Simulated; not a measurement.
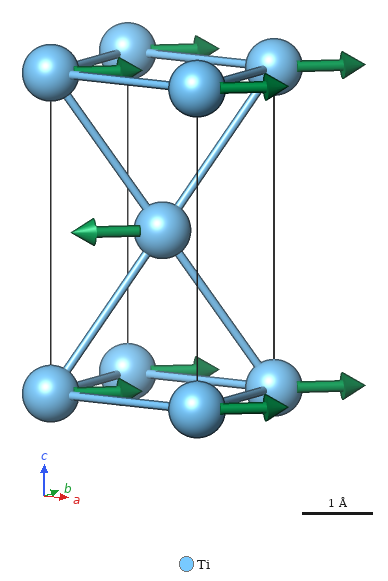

Lattice vibrations of a crystal of Ti, space group Im-3m (No. 229), at the zone centre of a doubled cell. The levels lie at 158i, 126, 160 cm⁻¹. One mode is drawn. The green arrows are the displacements of the atoms (eigenvector over the root of the mass), of arbitrary overall length and sign. The picture is a ball-and-stick view of the cell of the calculation, seen slightly off an axis.

Computed with DFT PBEsol, scalar-relativistic, plane waves, PAW. Settings: plane-wave cutoff 420 eV; k-point mesh 18 × 18 × 10; occupations gaussian; smearing width 0.15 eV; no spin polarisation.

Which of these frequencies is the drawn mode's?

The level at 160 cm⁻¹. This is a non-degenerate mode, the highest level (1 lower level is imaginary, so the structure is unstable) (the three translations aside). All motion is along [1 1 0] of the drawn cell; atoms of one kind move against one another, with no net shift of their sublattice. It changes sign from one half of the doubled cell to the other: it belongs to the zone boundary, q = (0, 0, 1/2) in the reciprocal vectors of the undoubled cell.

Time and hardware: the PBEsol phonon run behind this took 36 s of wall time on 2 threads of Arm Neoverse V2, with a peak memory of 0.88 GiB. Launch command: `dft run input.yaml --threads 2 --pin off --max-ram 5120MiB --backend cpu --events-out ev --progress --plain --runs-dir out`. The host was shared, and the program was a development build.
